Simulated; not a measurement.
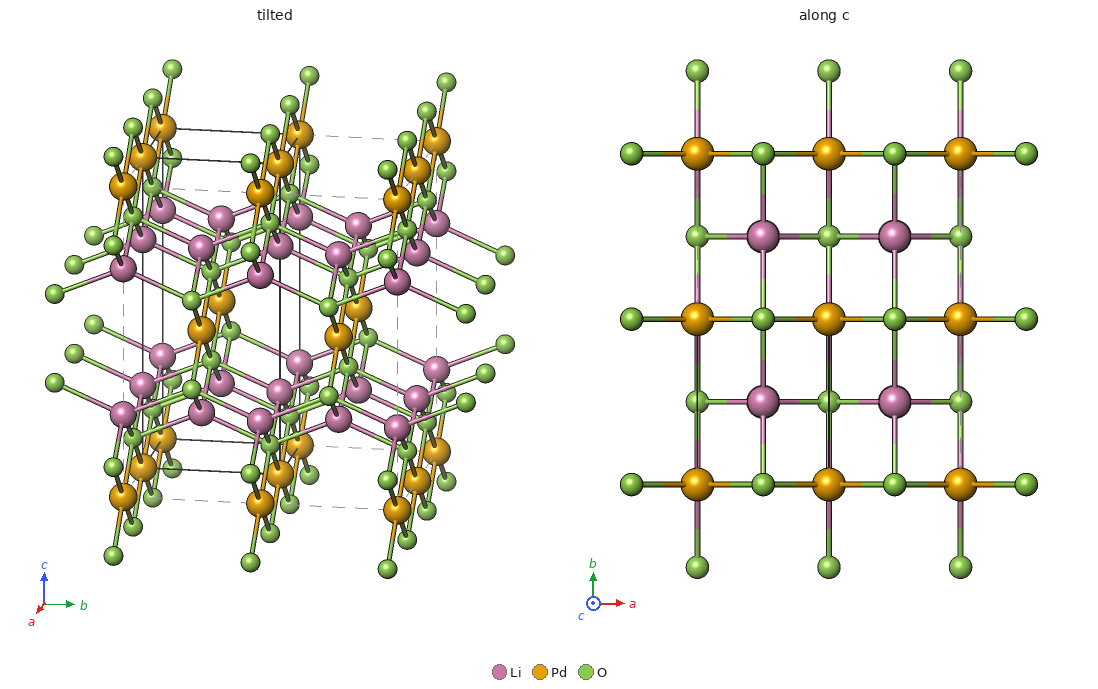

The structure above is drawn in ball-and-stick style and viewed slightly off an axis and along the c axis. The drawing covers 2×2×1 cells, and the solid lines enclose one conventional unit cell. Some atoms of the next cells are drawn as well.

Li₂PdO₂, space group Immm (No. 71), a = 2.98 Å, b = 3.74 Å, c = 8.65 Å, α = 90.00°, β = 90.00°, γ = 90.00°.

The calculation used an electronic-structure code, DFT LDA, scalar-relativistic, plane waves, PAW, with an energy cutoff of 420 eV, k-points about 0.22 Å⁻¹ apart, Gaussian smearing of 0.05 eV, no spin polarisation.

### Predict the gap.

A semiconductor at this level, with a gap of 1.62 eV on the k-mesh (the true edges may lie between mesh points, so the gap can be somewhat smaller).

### State the hydrostatic pressure.

The computed pressure is 13.8 GPa (compressed: it would expand). The stress isn't hydrostatic: its largest component is 25.7 GPa in size.

Origin of the cell: a structure as deposited in the Crystallography Open Database. The cell was then strained or its atoms displaced on purpose. A calculation with the program used it as input.

At this level of theory the cell isn't at rest (compressed, at 14 GPa and forces up to 1.9 eV/Å), so its distances can differ from those at equilibrium, the more so the softer the solid.

Cost: the LDA single point behind this (5 atoms in its input) needed 9 s of wall time on one thread (processor not recorded). The program was a development build.
